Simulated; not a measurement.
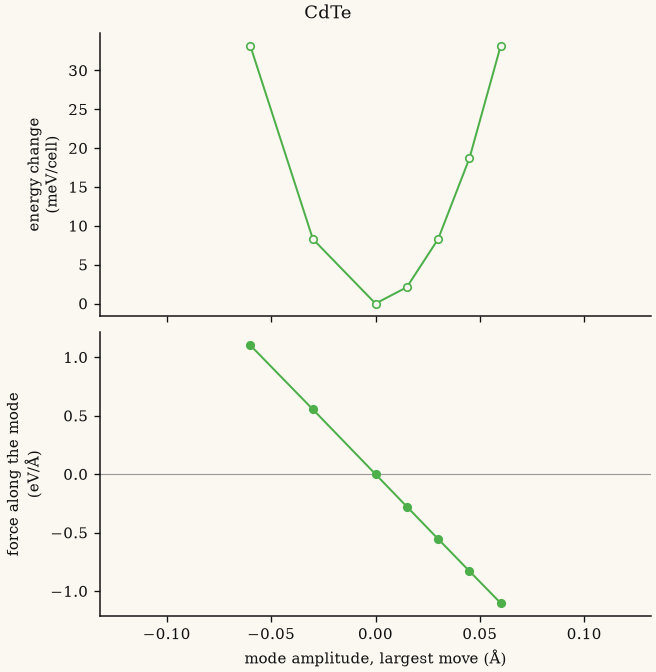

The figure shows the energy change and force along the mode against mode amplitude for CdTe, space group F-43m (No. 216).

Starting cell:
```
CELL_PARAMETERS angstrom
0.00000 3.20500 3.20500
3.20500 0.00000 3.20500
3.20500 3.20500 0.00000
ATOMIC_POSITIONS crystal
Cd 0.00000 0.00000 0.00000
Te 0.75000 0.75000 0.75000
```

Displacement pattern for amplitude 1 (x, y, z for each atom, in the order of the cell):
```csv
atom,x,y,z
Cd1,1.00,0.00,0.00
Te2,-0.88,0.00,0.00
```

Computed with an electronic-structure code: a normal mode of the cell frozen into a crystal at growing amplitude, by plane-wave density functional theory with PAW datasets, free energies less that of the undisturbed cell; scalar-relativistic. Level: PBE, no spin polarisation.

- wave cutoff: 420 eV
- k mesh: 8×8×8
- occupations: Gaussian
- smearing width: 0.05 eV
- k shift: (0, 0, 0) (mesh steps)
- start: as given

The points at mode amplitude −0.09, −0.03, 0.06 and 0.12 follow from computed ones by symmetry.

The points at mode amplitude −0.120 Å, −0.090 Å, 0.075 Å, 0.090 Å, 0.105 Å and 0.120 Å are left out of the plot. What values does the calculation give there?

```csv
"mode amplitude, largest move (Å)",energy change (meV/cell),force along the mode (eV/Å)
-0.120,131.6,2.17
-0.090,74.4,1.64
0.075,51.8,-1.37
0.090,74.4,-1.64
0.105,101.0,-1.91
0.120,131.6,-2.17
```

Caveats: reference crystal is not relaxed.

Cost: 9 of the runs behind this (PBE single point; inputs of 2 atoms) took 1.6 to 6.5 s of wall time each (median 4.9 s), on 2 threads of Arm Neoverse V2. Launch command: `dft run input.yaml --threads 2 --pin off --max-ram 5120MiB --backend cpu --events-out ev --progress --plain --runs-dir out`. The hosts were shared, and the program was a development build.
